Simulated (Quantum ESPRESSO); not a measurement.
Relaxation of cell and atoms, with input and output: PtSe2 (part 3 of 3)

The same run, continued: PtSe2 (P-3m1, 3 atoms in the cell); Kohn-Sham DFT of a periodic cell, PBEsol, PseudoDojo 0.4.1 SR PBEsol standard, no spin polarisation (Quantum ESPRESSO 7.5); cutoff 1170.09 eV, 8×8×5 k-mesh, fermi-dirac of 0.05 eV. The structure derives from an entry of the Crystallography Open Database.

Geometry of the input (Å; fractional positions):
```
3.7240  0.0000  0.0000
-1.8620  3.2251  0.0000
0.0000  0.0000  5.0620
Pt 0.0000  0.0000  0.0000
Se 0.6667  0.3333  0.7500
Se 0.3333  0.6667  0.2500
```

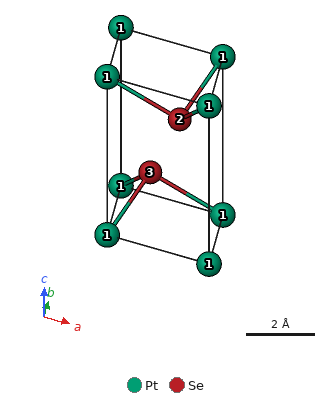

The input geometry (ball-and-stick view of the cell of the calculation, seen at an oblique angle; atoms are numbered from 1 in the order of the input).

**Output, continued**
```
   -85.4551 -39.5894 -39.5894 -39.4975 -34.5175 -34.5175 -34.5157 -34.5157
   -34.5041 -34.5041 -34.4990 -34.4990 -34.4973 -34.4965  -1.4691   1.0001
     7.5113   7.7876   7.7876  10.2263  10.2263  11.5789  12.8063  12.8063
    13.8486  15.6611  15.6611  17.7601  19.1162  21.1594  21.1594  24.6970
    24.6970  24.7286

          k = 0.0000 0.0000 0.3077 (  5409 PWs)   bands (ev):

   -85.4551 -39.5894 -39.5894 -39.4975 -34.5174 -34.5174 -34.5156 -34.5156
   -34.5026 -34.5026 -34.5006 -34.5006 -34.4975 -34.4963  -0.9652   0.1360
     7.8396   7.8396   8.7244  10.1984  10.1984  11.2983  12.4611  12.4611
    12.5742  16.3289  16.3289  18.7318  20.3533  20.7480  20.7480  23.3133
    23.7120  23.7669

          k = 0.0000 0.1430-0.0000 (  5386 PWs)   bands (ev):

   -85.4551 -39.5906 -39.5897 -39.4974 -34.5174 -34.5173 -34.5160 -34.5157
   -34.5045 -34.5042 -34.4990 -34.4985 -34.4971 -34.4966  -1.4869   1.3611
     7.1007   7.8666   7.9177   9.9881  10.1309  11.2360  12.5026  12.8193
    13.9036  15.4366  15.6434  18.3418  19.0868  20.8314  21.8264  23.8626
    24.5260  24.8177

          k = 0.0000 0.1430 0.1539 (  5402 PWs)   bands (ev):

   -85.4551 -39.5906 -39.5897 -39.4974 -34.5175 -34.5171 -34.5160 -34.5157
   -34.5043 -34.5034 -34.4999 -34.4986 -34.4972 -34.4965  -1.3069   0.9747
     7.3216   7.8455   8.2442   9.8407  10.1444  11.1773  12.1963  13.1059
    14.3521  14.9338  15.3102  18.6235  19.0809  21.1185  22.3425  22.6620
    24.2693  25.8772

          k = 0.0000 0.1430 0.3077 (  5400 PWs)   bands (ev):

   -85.4551 -39.5906 -39.5897 -39.4975 -34.5174 -34.5172 -34.5159 -34.5157
   -34.5031 -34.5020 -34.5014 -34.4999 -34.4974 -34.4963  -0.8170   0.1847
     7.6086   7.9008   8.8320   9.8397  10.0794  11.1571  11.8505  12.7675
    13.6788  15.4877  15.5068  18.7427  19.7874  21.7511  21.9384  22.0150
    23.7037  24.5191

          k = 0.0000 0.2861-0.0000 (  5394 PWs)   bands (ev):

   -85.4551 -39.5937 -39.5906 -39.4972 -34.5170 -34.5169 -34.5164 -34.5158
   -34.5040 -34.5034 -34.5002 -34.4989 -34.4970 -34.4965  -1.0114   1.1106
     7.6508   8.1432   8.3045   8.9997   9.9465  10.6702  11.9736  12.1627
    12.7356  15.6072  15.9263  18.9318  20.2298  21.6748  22.3177  22.3984
    23.6858  24.0520

          k = 0.0000 0.2861 0.1539 (  5399 PWs)   bands (ev):

   -85.4551 -39.5937 -39.5906 -39.4972 -34.5173 -34.5167 -34.5165 -34.5157
   -34.5041 -34.5030 -34.5006 -34.4986 -34.4970 -34.4965  -0.8750   0.9209
     7.2300   8.0442   8.4873   9.0517  10.0460  10.7472  12.3626  12.6091
    13.9124  14.4069  15.0163  18.2670  19.6237  21.7332  23.3081  23.4939
    24.1874  24.9778

          k = 0.0000 0.2861 0.3077 (  5387 PWs)   bands (ev):

   -85.4551 -39.5937 -39.5906 -39.4973 -34.5173 -34.5169 -34.5165 -34.5157
   -34.5033 -34.5027 -34.5010 -34.4994 -34.4971 -34.4963  -0.4575   0.3483
     7.2787   8.0580   8.1651   9.6320   9.9786  10.8087  12.8257  12.8289
    13.2374  14.5000  14.7463  17.9876  19.8969  22.0143  23.4755  23.5701
    24.2708  24.8890

          k = 0.0000 0.4291-0.0000 (  5380 PWs)   bands (ev):

   -85.4550 -39.5967 -39.5915 -39.4970 -34.5175 -34.5166 -34.5159 -34.5159
   -34.5035 -34.5034 -34.5004 -34.4993 -34.4969 -34.4965  -0.3585   0.7702
     7.3751   8.4057   8.4999   9.3222  10.0147  10.4310  11.3517  11.3729
    11.7551  14.9528  16.4105  18.9325  20.4288  21.3147  21.6041  23.3703
    25.3422  25.7552

          k = 0.0000 0.4291 0.1539 (  5399 PWs)   bands (ev):

   -85.4550 -39.5967 -39.5915 -39.4971 -34.5174 -34.5170 -34.5160 -34.5158
   -34.5037 -34.5036 -34.5003 -34.4989 -34.4968 -34.4964  -0.3270   0.8098
     6.9217   7.9454   8.2335   9.7462  10.2450  10.6085  11.6091  11.7045
    12.7929  14.3103  15.5374  18.3837  19.2140  22.5828  23.0240  24.1234
    25.2066  26.1850

          k = 0.0000 0.4291 0.3077 (  5378 PWs)   bands (ev):

   -85.4550 -39.5967 -39.5915 -39.4971 -34.5171 -34.5171 -34.5163 -34.5157
   -34.5033 -34.5032 -34.5010 -34.4991 -34.4967 -34.4963  -0.1036   0.5941
     6.7590   7.6909   8.1453   9.8940  10.2713  10.7750  11.3456  12.0583
    13.4238  14.7294  14.7528  18.1831  19.1301  22.8381  23.9045  24.5228
    25.5929  26.0931

          k =-0.0000-0.5721 0.0000 (  5380 PWs)   bands (ev):

   -85.4550 -39.5979 -39.5918 -39.4970 -34.5178 -34.5162 -34.5162 -34.5157
   -34.5039 -34.5032 -34.5000 -34.4996 -34.4969 -34.4965   0.1702   0.4056
     6.8687   8.4896   8.8844  10.1686  10.2800  10.3662  10.7384  10.7990
    11.1575  14.6140  16.6068  19.0606  20.0995  21.0651  21.2863  25.2757
    25.3998  26.9215

          k =-0.0000-0.5721 0.1539 (  5370 PWs)   bands (ev):

   -85.4550 -39.5979 -39.5918 -39.4970 -34.5176 -34.5166 -34.5159 -34.5159
   -34.5036 -34.5031 -34.5006 -34.4995 -34.4967 -34.4964   0.1370   0.4988
     6.7357   8.3527   8.4278   9.8430  10.5368  10.6410  10.7982  10.8912
    11.7120  15.2618  15.9225  18.3517  19.3555  22.2764  23.0470  24.2755
    25.2041  27.1847

          k =-0.0000-0.5721 0.3077 (  5364 PWs)   bands (ev):

   -85.4550 -39.5979 -39.5918 -39.4970 -34.5172 -34.5170 -34.5162 -34.5157
   -34.5030 -34.5029 -34.5017 -34.4993 -34.4965 -34.4963   0.1112   0.6257
     6.4854   8.0430   8.1797   9.4517  10.6785  10.7139  10.9750  11.3091
    12.7480  14.9433  15.6559  18.4073  19.1595  22.1883  24.0994  24.3181
    25.8469  27.3937

          k = 0.1239 0.2145-0.0000 (  5395 PWs)   bands (ev):

   -85.4551 -39.5926 -39.5905 -39.4973 -34.5172 -34.5168 -34.5164 -34.5158
   -34.5043 -34.5034 -34.5000 -34.4987 -34.4970 -34.4966  -1.1633   1.1905
     7.4835   8.0776   8.1907   9.4719   9.7458  10.8099  11.9453  12.1666
    13.8456  15.0074  15.9174  19.4818  19.5811  21.0863  22.3669  22.8101
    23.6062  24.2470

          k = 0.1239 0.2145 0.1539 (  5400 PWs)   bands (ev):

   -85.4551 -39.5926 -39.5905 -39.4973 -34.5173 -34.5168 -34.5164 -34.5158
   -34.5040 -34.5029 -34.5005 -34.4990 -34.4971 -34.4964  -0.9945   0.8974
     7.3741   8.0419   8.5986   9.3455   9.8052  10.8539  12.1283  12.3877
    13.2494  15.2774  15.7099  19.0608  19.9024  21.5133  21.6107  22.9543
    24.0574  24.9292

          k = 0.1239 0.2145 0.3077 (  5391 PWs)   bands (ev):

   -85.4551 -39.5926 -39.5905 -39.4973 -34.5173 -34.5169 -34.5162 -34.5158
   -34.5031 -34.5022 -34.5011 -34.5000 -34.4971 -34.4963  -0.5348   0.2499
     7.3886   8.0053   8.7440   9.5672   9.7805  10.8837  12.1846  12.8803
    13.3081  14.3529  15.6182  19.0895  19.9864  21.4023  22.2968  22.9432
    23.8265  25.2330

          k = 0.1239 0.3576-0.0000 (  5387 PWs)   bands (ev):

   -85.4550 -39.5954 -39.5916 -39.4971 -34.5172 -34.5168 -34.5164 -34.5157
   -34.5043 -34.5025 -34.5008 -34.4990 -34.4969 -34.4965  -0.5980   0.9181
     7.9334   8.0865   8.5515   8.7533   9.5713  10.6555  11.2022  11.7222
    13.1504  14.9254  15.7725  18.8312  20.7247  21.7541  21.9067  23.1037
    23.8335  25.6653

          k = 0.1239 0.3576 0.1539 (  5383 PWs)   bands (ev):

   -85.4550 -39.5954 -39.5916 -39.4971 -34.5172 -34.5170 -34.5163 -34.5157
   -34.5040 -34.5029 -34.5006 -34.4990 -34.4969 -34.4964  -0.4957   0.8251
     7.3512   7.9031   8.3452   9.2979   9.8413  10.7209  11.5247  12.1239
    13.4037  14.2274  15.4814  18.7048  20.2276  21.9024  21.9260  23.9165
    25.0340  25.5746

          k = 0.1239 0.3576 0.3077 (  5383 PWs)   bands (ev):

   -85.4550 -39.5954 -39.5916 -39.4972 -34.5173 -34.5168 -34.5164 -34.5159
   -34.5031 -34.5030 -34.5008 -34.4997 -34.4968 -34.4962  -0.1638   0.4472
     7.1859   7.6163   8.3877   9.5507   9.9523  10.8112  12.0200  12.1884
    12.6905  14.5095  15.5611  18.6523  19.9459  22.2127  22.8171  24.1876
    24.4234  25.4314

          k = 0.1239 0.5006-0.0000 (  5374 PWs)   bands (ev):

   -85.4550 -39.5973 -39.5925 -39.4970 -34.5177 -34.5165 -34.5163 -34.5154
   -34.5046 -34.5024 -34.5006 -34.4990 -34.4968 -34.4965   0.0213   0.5788
     7.0794   8.2760   8.9091   9.2441   9.7810  10.7073  10.7990  11.2175
    12.2982  14.5318  15.7355  18.6601  20.5578  21.2075  22.8617  23.6839
    25.0956  27.6154

          k = 0.1239 0.5006 0.1539 (  5365 PWs)   bands (ev):

   -85.4550 -39.5973 -39.5925 -39.4970 -34.5175 -34.5168 -34.5161 -34.5155
   -34.5043 -34.5027 -34.5006 -34.4991 -34.4967 -34.4964   0.0038   0.6635
     6.8621   7.9511   8.5291   9.7330   9.8707  10.7743  10.9424  11.1850
    12.8698  14.3366  15.5428  18.8365  19.8883  21.6972  23.1617  24.3849
    25.4904  26.1189

          k = 0.1239 0.5006 0.3077 (  5367 PWs)   bands (ev):

   -85.4550 -39.5973 -39.5925 -39.4970 -34.5172 -34.5169 -34.5162 -34.5158
   -34.5032 -34.5029 -34.5013 -34.4997 -34.4965 -34.4962   0.1001   0.6295
     6.7022   7.7097   8.4033   9.6941  10.0505  10.7762  10.8677  11.4437
    12.5508  15.2045  15.7748  18.7978  19.5718  22.6153  23.1003  24.5524
    25.1803  25.8432

          k = 0.2477 0.4291-0.0000 (  5378 PWs)   bands (ev):

   -85.4550 -39.5964 -39.5934 -39.4970 -34.5175 -34.5167 -34.5165 -34.5152
   -34.5051 -34.5017 -34.5012 -34.4987 -34.4968 -34.4965  -0.0651   0.6898
     7.4422   8.1599   8.3369   9.1247   9.4142  10.7767  11.2105  11.4359
    13.2518  14.2958  14.9041  18.2643  21.2447  21.7557  23.1745  23.4071
    24.4752  27.3193

          k = 0.2477 0.4291 0.1539 (  5377 PWs)   bands (ev):

   -85.4550 -39.5964 -39.5934 -39.4970 -34.5173 -34.5168 -34.5164 -34.5154
   -34.5045 -34.5021 -34.5010 -34.4992 -34.4967 -34.4964   0.0151   0.6353
     7.3880   7.8549   8.3564   9.2488   9.5476  10.7781  10.9940  11.7334
    12.6043  14.4933  15.5433  19.0614  21.1057  21.8911  22.2315  23.2364
    24.9495  26.7865

          k = 0.2477 0.4291 0.3077 (  5360 PWs)   bands (ev):

   -85.4550 -39.5964 -39.5934 -39.4970 -34.5172 -34.5166 -34.5163 -34.5159
   -34.5031 -34.5026 -34.5009 -34.5006 -34.4965 -34.4962   0.2125   0.4790
     7.2391   7.4970   8.6616   9.1660   9.7451  10.7722  10.9904  11.5110
    12.0407  15.3394  16.2564  19.8476  20.5933  21.6302  23.0942  23.3448
    23.9998  25.2570

          k = 0.2477 0.5721-0.0000 (  5398 PWs)   bands (ev):

   -85.4550 -39.5965 -39.5944 -39.4969 -34.5176 -34.5167 -34.5166 -34.5150
   -34.5055 -34.5016 -34.5011 -34.4985 -34.4967 -34.4966   0.3103   0.4742
     7.0744   8.0824   8.2827   9.3143   9.5991  10.5264  11.5109  11.8323
    12.6979  14.0733  14.4713  18.0741  21.2038  22.5225  22.7618  24.5229
    25.0150  26.8754

          k = 0.2477 0.5721 0.1539 (  5371 PWs)   bands (ev):

   -85.4550 -39.5965 -39.5944 -39.4969 -34.5174 -34.5168 -34.5165 -34.5152
   -34.5048 -34.5018 -34.5012 -34.4991 -34.4966 -34.4964   0.3250   0.4949
     7.1664   7.9035   8.1893   9.3855   9.6873  10.5214  11.0304  11.6474
    12.4121  14.5553  15.2593  18.9353  21.2149  22.1310  22.7803  24.2892
    24.6723  25.5759

          k = 0.2477 0.5721 0.3077 (  5361 PWs)   bands (ev):

   -85.4550 -39.5965 -39.5944 -39.4970 -34.5169 -34.5168 -34.5163 -34.5158
   -34.5032 -34.5021 -34.5016 -34.5006 -34.4963 -34.4962   0.3493   0.5288
     7.2061   7.6703   8.3604   9.2749   9.7946  10.2988  10.6373  11.5549
    11.8232  15.8004  16.3385  20.0492  20.8762  22.1200  22.3514  23.8769
    24.2910  24.9692

          k = 0.0000 0.1430-0.1539 (  5402 PWs)   bands (ev):

   -85.4551 -39.5906 -39.5897 -39.4974 -34.5174 -34.5172 -34.5159 -34.5158
   -34.5040 -34.5036 -34.4996 -34.4991 -34.4972 -34.4965  -1.3011   0.9565
     7.3745   7.9390   8.1517  10.0164  10.0440  11.3053  12.3615  12.4820
    13.5301  15.2700  16.1893  18.7247  19.6385  21.0695  21.3030  22.6364
    24.5160  25.1204

          k = 0.0000 0.1430-0.3077 (  5400 PWs)   bands (ev):

   -85.4551 -39.5906 -39.5897 -39.4975 -34.5174 -34.5172 -34.5159 -34.5157
   -34.5030 -34.5018 -34.5013 -34.5002 -34.4974 -34.4963  -0.8072   0.1687
     7.5807   7.9618   8.8891   9.9176  10.0118  11.2633  11.7010  12.4530
    13.7955  14.9248  16.2267  19.3093  20.0239  21.0643  21.2084  22.4346
    24.0201  24.3680

          k = 0.0000 0.2861-0.1539 (  5399 PWs)   bands (ev):

   -85.4551 -39.5937 -39.5906 -39.4972 -34.5170 -34.5167 -34.5164 -34.5159
   -34.5033 -34.5029 -34.5003 -34.5001 -34.4970 -34.4964  -0.8262   0.8022
     7.5819   8.2341   8.5439   9.3300   9.7899  10.8070  11.7322  12.0497
    12.1033  16.0723  16.2397  19.4383  20.4684  21.0374  21.8351  22.4603
    23.6522  24.6142

          k = 0.0000 0.2861-0.3077 (  5387 PWs)   bands (ev):

   -85.4551 -39.5937 -39.5906 -39.4973 -34.5170 -34.5170 -34.5164 -34.5158
   -34.5029 -34.5021 -34.5008 -34.5008 -34.4970 -34.4963  -0.3671   0.2189
     7.3785   8.1717   8.4205   9.6767   9.8284  10.8478  12.1948  12.4045
    12.4153  15.2847  15.5553  18.8988  20.1782  21.9051  22.5163  23.3029
    23.4947  24.7420

          k = 0.0000 0.4291-0.1539 (  5399 PWs)   bands (ev):

   -85.4550 -39.5967 -39.5915 -39.4971 -34.5173 -34.5164 -34.5162 -34.5161
   -34.5029 -34.5027 -34.5012 -34.5001 -34.4968 -34.4964  -0.1665   0.5461
     7.4119   8.4065   8.5265   9.3229   9.9415  10.4596  11.0296  11.4996
    11.5727  16.1168  16.1300  18.5874  19.9028  22.2162  22.6396  23.3114
    23.9764  25.9359

          k = 0.0000 0.4291-0.3077 (  5378 PWs)   bands (ev):

   -85.4550 -39.5967 -39.5915 -39.4971 -34.5169 -34.5169 -34.5165 -34.5158
   -34.5026 -34.5024 -34.5019 -34.4999 -34.4967 -34.4963   0.1851   0.2402
     7.0555   7.8757   8.2317   9.6767  10.1274  10.8499  10.9561  11.9000
    12.5061  15.1376  15.7710  18.6207  19.6823  22.1094  23.6706  23.8470
    24.8985  25.9397

          k =-0.1239 0.3576-0.1539 (  5383 PWs)   bands (ev):

   -85.4550 -39.5954 -39.5916 -39.4971 -34.5170 -34.5168 -34.5162 -34.5159
   -34.5036 -34.5024 -34.5010 -34.4997 -34.4968 -34.4964  -0.4343   0.7071
     7.7348   8.0811   8.4770   9.2375   9.5050  10.7365  11.1049  11.8594
    12.4623  15.2740  16.1354  19.3552  20.5691  21.0876  22.3062  23.0584
    23.8174  25.9384

          k =-0.1239 0.3576-0.3077 (  5383 PWs)   bands (ev):

   -85.4550 -39.5954 -39.5916 -39.4972 -34.5171 -34.5167 -34.5163 -34.5160
   -34.5028 -34.5026 -34.5009 -34.5004 -34.4968 -34.4962  -0.0452   0.2945
     7.3692   7.6640   8.5860   9.4001   9.8246  10.8471  11.4641  12.1170
    12.6388  14.5565  16.1167  19.4111  19.9361  22.2545  22.3972  23.3857
    23.7663  26.1204

          k =-0.1239 0.5006-0.1539 (  5365 PWs)   bands (ev):

   -85.4550 -39.5973 -39.5925 -39.4970 -34.5174 -34.5167 -34.5162 -34.5156
   -34.5041 -34.5022 -34.5011 -34.4995 -34.4967 -34.4964   0.1650   0.4545
     7.0792   8.1654   8.9628   9.0120   9.7748  10.6209  10.8000  11.3801
    12.1933  15.0230  15.8710  18.9445  20.0932  21.6597  23.3778  23.9131
    24.1507  26.7953

          k =-0.1239 0.5006-0.3077 (  5367 PWs)   bands (ev):

   -85.4550 -39.5973 -39.5925 -39.4970 -34.5171 -34.5169 -34.5162 -34.5159
   -34.5031 -34.5022 -34.5019 -34.4999 -34.4965 -34.4962   0.2328   0.4656
     6.8346   7.8066   8.5905   9.2873   9.9595  10.6935  10.8139  11.7198
    12.2930  14.9573  16.3475  19.0401  19.8153  22.0770  23.4013  23.9160
    24.4977  26.3117

     the Fermi energy is    14.1346 ev

!    total energy              =    -745.64168567 Ry
     estimated scf accuracy    <          7.0E-13 Ry
     smearing contrib. (-TS)   =      -0.00030793 Ry
     internal energy E=F+TS    =    -745.64137774 Ry

     The total energy is F=E-TS. E is the sum of the following terms:
     one-electron contribution =    -340.07896746 Ry
     hartree contribution      =     187.21458016 Ry
     xc contribution           =    -143.19678162 Ry
     ewald contribution        =    -449.58020881 Ry

     convergence has been achieved in  11 iterations

     Forces acting on atoms (cartesian axes, Ry/au):

     atom    1 type  1   force =     0.00000000    0.00000000    0.00000000
     atom    2 type  2   force =    -0.00000000   -0.00000000   -0.00000930
     atom    3 type  2   force =     0.00000000    0.00000000    0.00000930

     Total force =     0.000013     Total SCF correction =     0.000001

     Computing stress (Cartesian axis) and pressure

          total   stress  (Ry/bohr**3)                   (kbar)     P=        0.05
   0.00000052   0.00000000  -0.00000000            0.08        0.00       -0.00
  -0.00000000   0.00000052  -0.00000000           -0.00        0.08       -0.00
  -0.00000000  -0.00000000   0.00000000           -0.00       -0.00        0.00

=------------------------------------------------------------------------------=
   JOB DONE.
=------------------------------------------------------------------------------=
```

**Results in brief**

| quantity | value |
| --- | --- |
| outcome | converged |
| space group (tolerance 0.01 Å) | P-3m1 (164) |
| electrons treated | 50 |
| free energy | −10144.9720 eV |
| Fermi energy | 14.135 eV |
| gap on the k-point mesh | none (metallic) |
| pressure | 0.01 GPa |
| final volume | 59.21 Å³ |
| largest force (length of the vector) at the end | under 0.001 eV/Å |
| final cell | a = 3.758 Å, b = 3.758 Å, c = 4.841 Å, α = 90.00°, β = 90.00°, γ = 120.00° |
| hardware | 1 thread of Arm Neoverse V1, 24 GiB of memory available, shared host |
| wall time | 28 min |
| peak memory | 0.22 GiB |

**Remarks**

Also noted for this run: SCF correction compared to forces is large. Spin–orbit coupling is left out, which matters for Pt.
